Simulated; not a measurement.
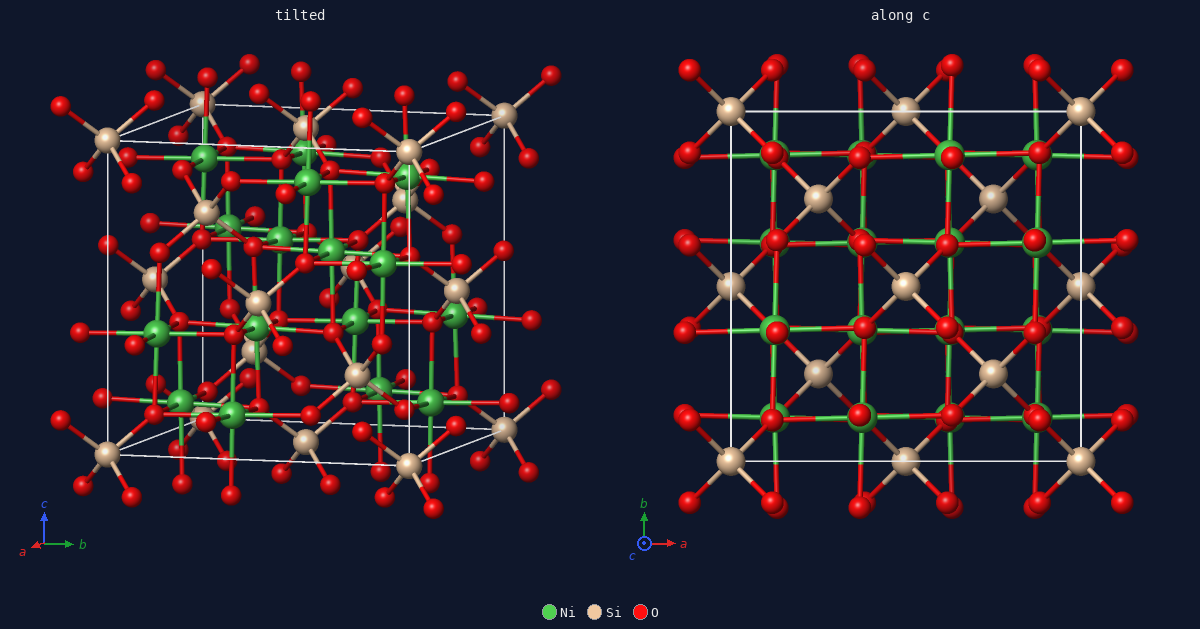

This ball-and-stick model is shown slightly off an axis and along the c axis. The parallelepiped is the conventional unit cell. A few atoms beyond the faces are included. Cell: a = 8.169 Å, b = 8.169 Å, c = 8.169 Å, α = 90.00°, β = 90.00°, γ = 90.00°.

The structure is one of SiNi$_{2}$O$_{4}$. Space group: Fd-3m (No. 227). Lattice: face-centred cubic. The prototype is spinel. It has 56 atoms to the cell (8 Si, 16 Ni, 32 O). Ni is coordinated by six O in an octahedral arrangement at about 2.1 Å. Each Si atom is coordinated by four O in a tetrahedral arrangement at about 1.7 Å. O is linked to three Ni and one Si (about 2.1 Å to Ni, 1.7 Å to Si). The bonds build a three-dimensional framework.

The geometry is that of a structure as deposited in the Crystallography Open Database, scaled to 103.0 % of the listed volume, without relaxation. It went into a calculation with the program.

Time and hardware: the run behind this (14 atoms in its input) took 66 s on 2 threads (processor not recorded). The program was a development build.
